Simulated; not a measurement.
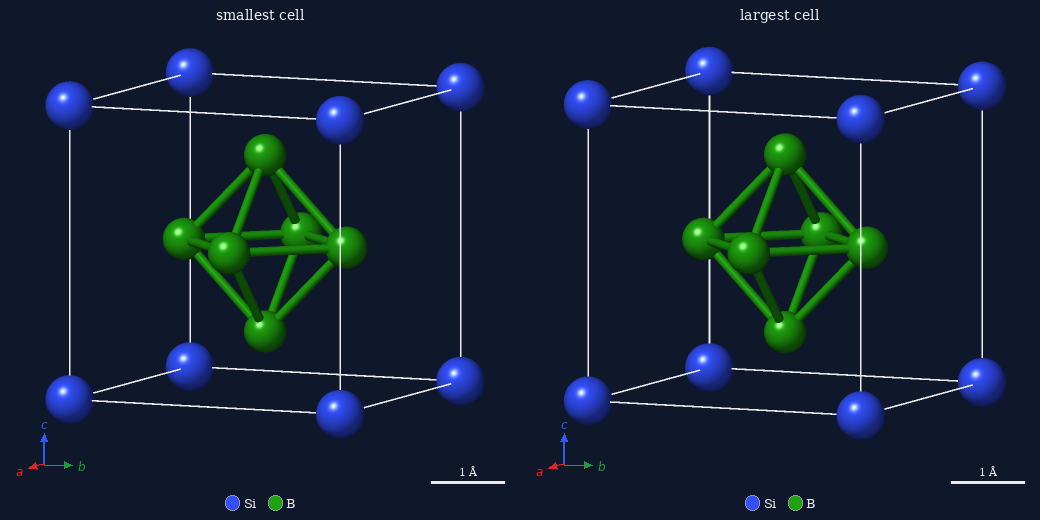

SiB₆, CaB₆ type, space group Pm-3m (No. 221), relaxed (cell and atoms, zero pressure) with four choices of dispersion term on top of PBE; the smallest and the largest of the relaxed conventional cells are drawn to one scale (sticks follow a distance rule). The start was a structure as deposited in the Crystallography Open Database.

Alike in all runs: unnamed code; functional PBE; potentials built-in PAW; cutoff 420 eV; k mesh 7 × 7 × 7 on the run's cell of 7 atoms; occupations fermi-dirac, width 0.05 eV; no spin polarisation; no spin-orbit coupling.

| level | volume (Å³/atom) | a (Å) | gap (eV) |
| --- | --- | --- | --- |
| D3(BJ)-ATM | 9.89 | 4.105 | 0.14 |
| D4 | ? | ? | ? |
| none | 10.09 | 4.133 | 0.11 |
| D3(BJ) | 9.86 | 4.102 | 0.14 |

Fill in the row of D4.

Volume 9.83 Å³/atom; a 4.098 Å; gap 0.14 eV. That is the smallest volume of all.

Order the levels by the relaxed volume, smallest first.

D4 (9.83 Å³/atom), D3(BJ) (9.86 Å³/atom), D3(BJ)-ATM (9.89 Å³/atom), none (10.09 Å³/atom). Rows within a few tenths of a per cent can't be told apart.

Gaps are the least found on the k-mesh, which misses some points of high symmetry; where the band edges lie there, the true gap is smaller, at times by an eV.

Caveat: the plane-wave basis is chosen anew once the cell has moved, so the energies of steps on either side of that aren't comparable; semilocal functionals give gaps below the measured ones; gaps of a few tenths of an eV or less are fragile: at this level of theory the bands may already be inverted off the mesh, while measured gaps, where the compound is known, are often wider than semilocal functionals give.

Run times: 4 timed runs behind this (inputs of 7 atoms) needed 3.7 to 6.7 s of wall time each, on 4 threads of Arm Neoverse V1. For example: PBE cell relaxation, 3.7 s; PBE+D3(BJ) cell relaxation, 4 s; PBE+D4 cell relaxation, 6.7 s. Launch command: `dft run input.yaml --threads 4 --pin off --max-ram 11264MiB --backend cpu --events-out ev --progress --plain --runs-dir out`. This isn't a like-for-like benchmark. The hosts were shared, and the program was a development build.
